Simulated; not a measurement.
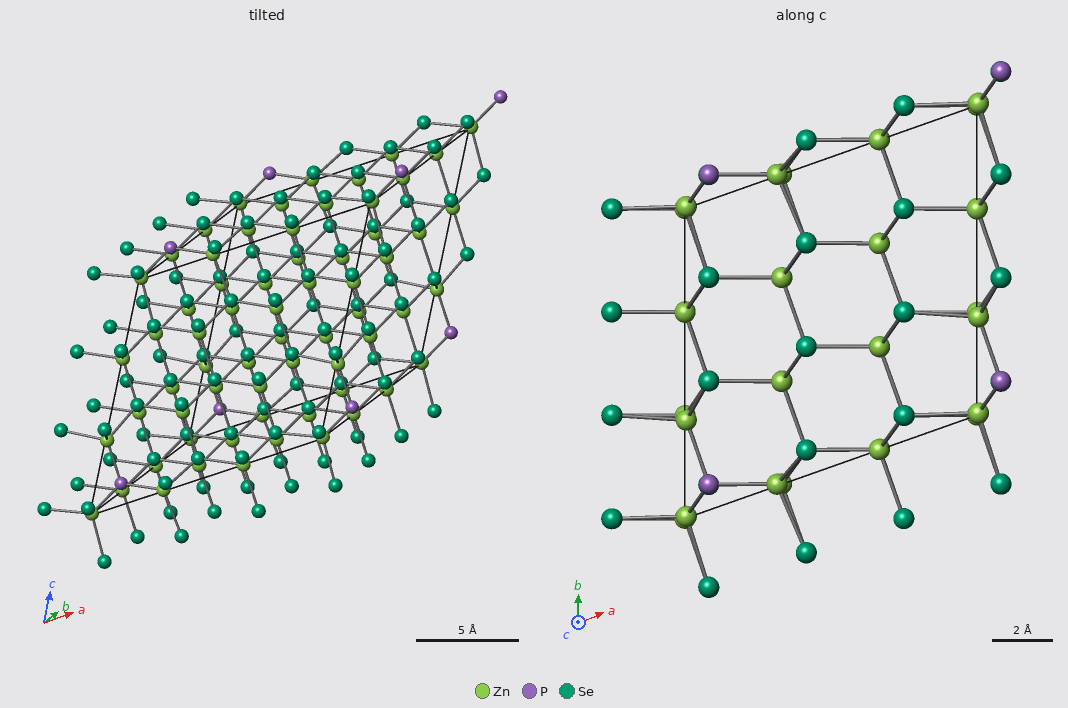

This ball-and-stick model is shown slightly off an axis and along the c axis. The parallelepiped is the simulation cell. Some atoms of the next cells are drawn as well.

Pairs joined by sticks: P–Zn up to 2.88 Å, Se–Zn up to 3.09 Å (cut-off distances).

The composition is Zn27PSe26.

### What does the coordination shell of Se look like?

Each Se has four Zn in a tetrahedral arrangement at about 2.4 to 2.5 Å.

### What are the neighbours of P?

Four Zn in a tetrahedral arrangement at about 2.3 Å.

### How far does the bonding extend?

The bonds build a three-dimensional framework.

Starting structure: a structure as deposited in the Crystallography Open Database, repeated into a supercell with a point defect put in. The atoms were relaxed in a fixed cell with DFT, PBE, plane-wave PAW, scalar-relativistic, frozen cores.

Cost: the run behind this (54 atoms in its input) needed 1.8 min on 4 threads of AMD EPYC 9R45 (Zen 5), with a peak memory of 5.5 GiB. The host was shared, and the program was a development build.
